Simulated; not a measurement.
## Single-point calculation of PdTe₂

System: PdTe₂ (P-3m1, 3 atoms in the cell).
Method: DFT PBEsol, scalar-relativistic, plane waves, PAW, no spin polarisation.

The structure derives from an entry of the Crystallography Open Database. Figures and captions count atoms from 1; the log counts them from 0 in places.

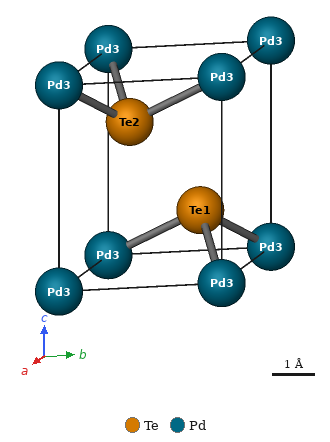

The structure (ball-and-stick view of the cell of the calculation, seen slightly off an axis; atoms are numbered from 1 in the order of the input). Near neighbours in the crystal (not all of them lie inside the picture): Te has 3 Pd at 2.65 Å; Pd has 6 Te at 2.65 Å.

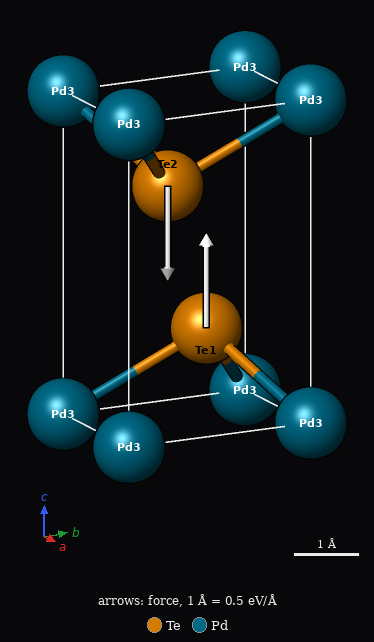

Forces on the atoms as white arrows (ball-and-stick view of the cell of the calculation, seen slightly off an axis; atoms are numbered from 1 in the order of the input). The largest act on Te1, Te2 (0.77 eV/Å). The geometry is not a stationary point of this energy.

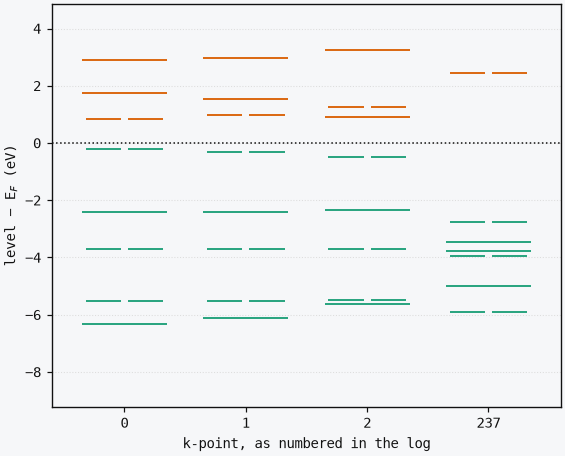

Kohn–Sham levels near the Fermi level (dotted) at the few k-points that the log prints; levels within 0.02 eV of each other stand side by side. The system is metallic on the full mesh.

The input that produced these results follows, with the program's output.

## Input
```yaml
crystal:
  lattice:
    - [4.0279998586, 0.0, 0.0]
    - [-2.0139999293, 3.488350204, 0.0]
    - [0.0, 0.0, 5.118]
  atoms:
    - { symbol: Te, position: [0.3333333333, 0.6666666667, 0.25] }
    - { symbol: Te, position: [0.6666666667, 0.3333333333, 0.75] }
    - { symbol: Pd, position: [0.0, 0.0, 0.0] }
basis:
  ecutwfc: 420
kpoints:
  mp_grid: { grid: [15, 15, 10] }
hamiltonian:
  xc: pbesol
scf:
  occupations: { method: gaussian, width: 0.15 }
output:
  forces: true
  stress: true
  eigenvalues: true
```

Launched with:
```bash
dft run input.yaml --threads 1 --pin off --max-ram 1228MiB --backend cpu --events-out ev --progress --plain --runs-dir out
```

## The program's output
```
Engine: dft, aarch64-unknown-linux-gnu
Pseudopotentials: kind: paw
Pseudopotential: Te, paw, valence charge 16, recommended cutoff 420 eV (normal), Te.paw
Pseudopotential: Pd, paw, valence charge 18, recommended cutoff 420 eV (normal), Pd.paw
Functional definition: PBEsol
  exchange = pbesol_x
  correlation = pbesol_c
Crystal: 3 atoms, lattice volume = 71.913 Å³
Basis set: ecut = 420 eV, 1409 PW (Γ), exchange–correlation on 54×54×72 points (8 copies of the dense FFT grid, shifted against one another)
Bands: 30, of which v1, the nominal top of the filled ones, is band 25 counted from 1 (24 counted from 0)
Symmetry: 12 space group operations
Space group: P-3m1 (ITA 164), of the structure as read, at distance tolerance 4.2e-5 Å
k-points: 238 of 2250
Non-local potential: Te, projectors of the file, l = 0: 2, l = 1: 2, l = 2: 2, l = 3: 2
Non-local potential: Pd, projectors of the file, l = 0: 2, l = 1: 2, l = 2: 2, l = 3: 1
PAW form: soft (Blöchl's): semilocal exchange-correlation on the pseudo side does not see the compensation charge
PAW frozen core: Te, regenerated for the run's functional, and the local potential with it (the file was generated under x = pbe(κ = 0.804, μ = 0.2195149727645171), c = pbe(β = 0.06672455060314922))
PAW frozen core: Pd, regenerated for the run's functional, and the local potential with it (the file was generated under x = pbe(κ = 0.804, μ = 0.2195149727645171), c = pbe(β = 0.06672455060314922))
PAW one-centre angular grid: Te, 590 points (default); XC on 64 Gauss nodes
PAW one-centre angular grid: Pd, 590 points (default); XC on 64 Gauss nodes
Initial density: superposition of atomic densities (neutral atoms: chi_scale 0, normalization atom), corrected by the library's trained network
Initial wavefunctions: pseudopotential atomic-orbital guess
Functional: x = pbesol(κ = 0.804, μ = 0.12345679012345678), c = pbesol(β = 0.046)
SCF iter   1: F=—  HF=-20710.727535 eV  |F-HF|=—  |Δ(HF+E_count)|=         —  Δρ=7.49e-3  dr2=5.17e-2  ethr=1.77e-3  ⟨swp⟩=6.0  Hψ=30379  notcnv=0
preconditioner: auto → LDOS  [metal: Δε(μ)=0.015 eV  Ē_g=8.972 eV  σ=0.150 eV  W_gap=0.06  n_scr=22 (ndim 8)  ℏωp=20.5 eV  f_vac=0.013  D(μ)=1.31/eV (n_scr^D=8)  β→1.0]
SCF iter   2: F=—  HF=-20710.723732 eV  |F-HF|=—  |Δ(HF+E_count)|=   3.80e-3  Δρ=5.18e-3  dr2=1.68e-2  ethr=1.03e-4  ⟨swp⟩=2.0  Hψ=15118  notcnv=0  defer=1
SCF iter   3: F=—  HF=-20710.719403 eV  |F-HF|=—  |Δ(HF+E_count)|=   4.33e-3  Δρ=7.67e-4  dr2=4.15e-4  ethr=3.36e-5  ⟨swp⟩=2.0  Hψ=12714  notcnv=0  defer=1
SCF iter   4: F=—  HF=-20710.719333 eV  |F-HF|=—  |Δ(HF+E_count)|=   7.00e-5  Δρ=1.70e-4  dr2=3.06e-5  ethr=8.29e-7  ⟨swp⟩=2.0  Hψ=12036  notcnv=0  defer=1
SCF iter   5: F=—  HF=-20710.719329 eV  |F-HF|=—  |Δ(HF+E_count)|=   4.05e-6  Δρ=4.77e-5  dr2=1.52e-6  ethr=6.11e-8  ⟨swp⟩=2.0  Hψ=12034  notcnv=0  defer=1
SCF iter   6: F=-20710.719330 eV  HF=-20710.719330 eV  |F-HF|=5.22e-9  |Δ(HF+E_count)|=   6.53e-7  Δρ=7.66e-6  dr2=3.17e-8  ethr=2.00e-10  ⟨swp⟩=5.9  Hψ=33413  notcnv=0
SCF 1 converged in 6 iterations: F = -20710.719330 eV  dr2 = 3.17e-8
  greatest PAW one-centre occupation: 0.999 electrons in one spin orbital (limit 2), on the Pd atom at site 2 (counted from 0), in its partial waves of l = 0
SCF converged after 6 iterations
Free energy (F): -20710.719330 eV
Harris-Foulkes:  -20710.719330 eV  (|F-HF|=5.22e-9)
Internal energy: -20710.704641 eV  (E = F + TS)
E sigma→0 (E₀):  -20710.711985 eV
Entropy (-TS):   -0.014689 eV (-4.896 meV/atom)
Fermi energy:    13.114998 eV
--- Per-component energies (eV) ---
  E_band       = -681.136674
  E_kinetic    = 878.746920
  E_local      = -4839.320724  (includes V_loc(G=0)·N_el)
  E_nonlocal   = -397.124633
  E_hartree    = 2594.748119
  E_xc         = -416.637513
  E_vxc        = -422.478275  (∫ρ·V_xc dr)
  E_paw        = -12854.513179  (= ΣΔE_a)
  E_vpaw       = -1090.459479  (= ΣTr[D̂ρ^β])
  E_aug_tail   = -0.000127  (compensation charges beyond the density's cutoff)
  E_ewald      = -5677.655658
  E_core_change = 1.052154  (= ΣΔE_core)
  E_smearing   = -0.014689  (= −TS)
  E_closure    = -0.000000  (closes the sum)
  Σ components = -20710.719330   (vs F -20710.719330, Δ=0.00e0)
--- Forces (eV/Å), atoms counted from 1 ---
  atom   1  Te     0.00000000    -0.00000000     0.77264724
  atom   2  Te     0.00000000     0.00000000    -0.77264724
  atom   3  Pd     0.00000000    -0.00000000     0.00000000
  max |Σ_I F_I| component: 5.78e-19 eV/Å
--- Stress (GPa, compression-positive) ---
        3.304607       0.000000       0.000000
        0.000000       3.304607       0.000000
        0.000000       0.000000       2.548571
  P = ⅓ Tr σ = 3.0526 GPa (30.526 kbar)
--- Band table (eV; the first three rows and the last of 238) ---
  k-point 0: bands = ["-72.2342", "-38.0415", "-38.0415", "-37.9042", "-24.2191", "-24.2191", "-24.2142", "-24.2089", "-24.1933", "-24.1933", "-24.1810", "-24.1810", "-24.1780", "-24.1780", "-0.6826", "2.7755", "6.7919", "7.5923", "7.5923", "9.4078", "9.4078", "10.6956", "12.9050", "12.9050", "13.9668", "13.9668", "14.8767", "16.0287", "18.2980", "19.3846"]
  k-point 1: bands = ["-72.2342", "-38.0415", "-38.0415", "-37.9042", "-24.2186", "-24.2186", "-24.2140", "-24.2090", "-24.1943", "-24.1943", "-24.1810", "-24.1810", "-24.1776", "-24.1776", "-0.6354", "2.6071", "6.9958", "7.6003", "7.6003", "9.4047", "9.4047", "10.7098", "12.8125", "12.8125", "14.0873", "14.0873", "14.6397", "16.0976", "18.4593", "19.2811"]
  k-point 2: bands = ["-72.2342", "-38.0415", "-38.0415", "-37.9042", "-24.2171", "-24.2171", "-24.2136", "-24.2093", "-24.1968", "-24.1968", "-24.1810", "-24.1810", "-24.1765", "-24.1765", "-0.4959", "2.1948", "7.5026", "7.6212", "7.6212", "9.3967", "9.3967", "10.7572", "12.6214", "12.6214", "14.0394", "14.3578", "14.3578", "16.3506", "18.7909", "19.0363"]
  k-point 237: bands = ["-72.2341", "-38.0436", "-38.0436", "-37.9040", "-24.2162", "-24.2162", "-24.2083", "-24.2067", "-24.1998", "-24.1998", "-24.1788", "-24.1780", "-24.1780", "-24.1754", "1.5984", "1.5984", "7.2125", "7.2125", "8.1068", "9.1731", "9.1731", "9.3388", "9.6546", "10.3550", "10.3550", "15.5649", "15.5649", "20.2874", "20.3521", "20.3521"]
```

## Key numbers

| quantity | value |
| --- | --- |
| outcome | converged |
| space group (tolerance 0.01 Å) | P-3m1 (164) |
| electrons treated | 50 |
| free energy | −20710.7193 eV |
| Fermi energy | 13.115 eV |
| gap on the k-point mesh | none (metallic) |
| pressure | 3.05 GPa |
| largest force (length of the vector) | 0.773 eV/Å |
| hardware | 1 thread of an Arm (aarch64) CPU, shared host |
| wall time | 23 s |
| peak memory | 0.67 GiB |
